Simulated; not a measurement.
System: Te4Pt3.

```cif
data_structure
_symmetry_space_group_name_H-M 'P 1'
_symmetry_Int_Tables_number 1
_cell_length_a 3.9691
_cell_length_b 3.9691
_cell_length_c 34.8982
_cell_angle_alpha 90.000
_cell_angle_beta 90.000
_cell_angle_gamma 120.000
_cell_volume 476.13
loop_
_atom_site_label
_atom_site_type_symbol
_atom_site_fract_x
_atom_site_fract_y
_atom_site_fract_z
_atom_site_occupancy
Te1 Te 0.33333 0.66667 0.11163 1
Te2 Te 0.00000 0.00000 0.44497 1
Te3 Te 0.66667 0.33333 0.77830 1
Te4 Te 0.33333 0.66667 0.22170 1
Te5 Te 0.00000 0.00000 0.55503 1
Te6 Te 0.66667 0.33333 0.88837 1
Te7 Te 0.00000 0.00000 0.29429 1
Te8 Te 0.66667 0.33333 0.62763 1
Te9 Te 0.33333 0.66667 0.96096 1
Te10 Te 0.66667 0.33333 0.03904 1
Te11 Te 0.33333 0.66667 0.37237 1
Te12 Te 0.00000 0.00000 0.70571 1
Pt1 Pt 0.00000 0.00000 0.00000 1
Pt2 Pt 0.66667 0.33333 0.33333 1
Pt3 Pt 0.33333 0.66667 0.66667 1
Pt4 Pt 0.00000 0.00000 0.14628 1
Pt5 Pt 0.66667 0.33333 0.47961 1
Pt6 Pt 0.33333 0.66667 0.81295 1
Pt7 Pt 0.66667 0.33333 0.18705 1
Pt8 Pt 0.33333 0.66667 0.52039 1
Pt9 Pt 0.00000 0.00000 0.85372 1
```

Space group R-3m.

Method: DFT LDA, scalar-relativistic, plane waves, PAW.

> Predict the valence pseudo-density and electron localisation function between the atoms.

Te–Pt (2.67 Å): the density is about 0.51 e/Å³ at the midpoint; the ELF is about 0.50 at the midpoint.

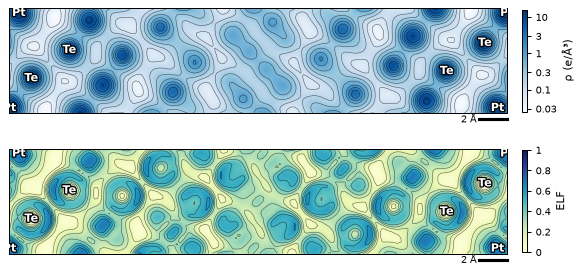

Computed valence pseudo-density and electron localisation function on the (111) plane of the conventional cell, in this order. Atoms just off the plane (Te, 0.4 Å away and Pt, 0.3 Å away) can leave unmarked features too.

Core electrons are frozen (PAW), and the valence fields are smoothed inside the atomic spheres.

Timing: the LDA cell relaxation behind this (7 atoms in its input) needed 9.9 min on 2 threads of Intel Xeon at 2.7 GHz, with a peak memory of 1.6 GiB. Command: `dft run input.yaml --threads 2 --pin off --max-ram 5120MiB --backend cpu --events-out ev --progress --plain --runs-dir out`. The host was shared, and the program was a development build.
